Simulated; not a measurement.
# Ti3Si: what the fields show

Input file:

```
crystal:
  lattice:
    - [5.4648142751, 0.0, 0.0]
    - [-2.7324071375, 4.7326679892, 0.0]
    - [0.0, 0.0, 4.3859519298]
  atoms:
    - { symbol: Ti, position: [0.3430310642, 0.1715155321, 0.75] }
    - { symbol: Ti, position: [0.8284844679, 0.1715155321, 0.75] }
    - { symbol: Ti, position: [0.8284844679, 0.6569689358, 0.75] }
    - { symbol: Ti, position: [0.6569689358, 0.8284844679, 0.25] }
    - { symbol: Ti, position: [0.1715155321, 0.8284844679, 0.25] }
    - { symbol: Ti, position: [0.1715155321, 0.3430310642, 0.25] }
    - { symbol: Si, position: [0.3333333333, 0.6666666667, 0.75] }
    - { symbol: Si, position: [0.6666666667, 0.3333333333, 0.25] }
basis:
  ecutwfc: 420
kpoints:
  mp_grid: { grid: [6, 6, 8] }
hamiltonian:
  xc: pbesol
scf:
  occupations: { method: gaussian, width: 0.1 }
output:
  forces: true
  stress: true
  eigenvalues: true
  write_density: true
  write_potential: true
  elf: true
  volumetric_format: npy
relax:
  adjacent_minimum: "off"
  f_tol: 0.008
  max_steps: 50
  cell: { stress_tol: 0.08, p_target: 10.0 }
```

Run with:

```sh
dft run input.yaml --threads 2 --pin off --max-ram 5120MiB --backend cpu --events-out ev --progress --plain --runs-dir out
```

Below, planes, directions and counts refer to the conventional cell (a = 5.46 Å, b = 5.46 Å, c = 4.39 Å, α = 90.00°, β = 90.00°, γ = 120.00°).

The fields are those of the run's last geometry, not of the input's.

Space group P6₃/mmc; a cell that goes back to a database of computed crystals (as listed there, or changed since), not necessarily the ambient phase; computed pressure about 10 GPa in this cell; computed without spin polarisation.

These are results of DFT PBEsol, scalar-relativistic, plane waves, PAW, not measurements.

Core electrons are frozen (PAW), and the valence fields are smoothed inside the atomic spheres.

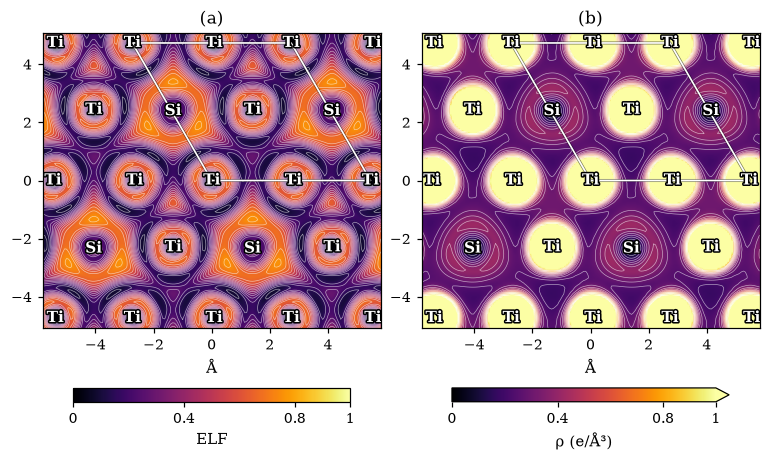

Figure 1. (a) electron localisation function; (b) valence electron density on the (001) plane of the conventional cell.

What does the map show?

The plane passes through Ti and Si nuclei.
Ti–Ti (2.65 Å): the density is about 0.27 e/Å³ at the midpoint; the ELF is about 0.25 at the midpoint; no localised pair shows between them.
Ti–Si (2.73 Å): ρ is about 0.26 e/Å³ halfway; the ELF peaks at about 0.70 in the valence shell of Si, 1.0 Å from its nucleus, and is about 0.35 at the midpoint.
Ti–Ti (2.81 Å): ρ at the midpoint is about 0.22 e/Å³; the ELF is about 0.25 at the midpoint; no localised pair shows between them.
Between the atoms the lowest density in this plane is 0.18 e/Å³.
The features right at Ti lie inside the PAW spheres, where the map follows smoothed inner orbitals and isn't to be read closely.

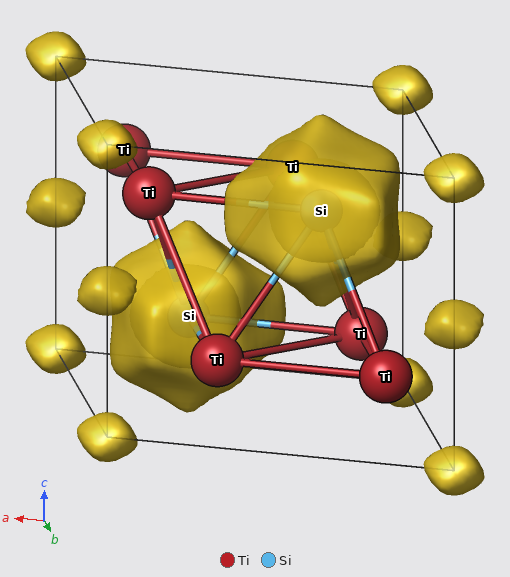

Figure 2. Isosurface of the electron localisation function at 0.65 (yellow), seen at an oblique angle. Only the valence region is drawn (cores and ρ < 0.01 e/Å³ removed). Sticks mark near contacts.

Where are the electrons localised?

The surface consists of two regions wrapped around Si (the valence shell of each) and two pockets between the atoms, centred on no nucleus (multi-centre or interstitial), counted in one cell of 8 atoms. Any copies at cell faces, edges or corners count once. Profiles from the grid: Ti–Si (2.68 Å): the ELF peaks at about 0.70 in the valence shell of Si, 0.9 Å from its nucleus, and is about 0.35 at the midpoint.

Metal or insulator at this level of theory?

It is gapless in this calculation (a metal or semimetal).

The run behind this (8 atoms in its input) took 42 s of wall time on 2 threads of Intel Xeon at 2.5 GHz (Skylake/Cascade Lake), with a peak memory of 0.54 GiB. The host was shared, and the program was a development build.
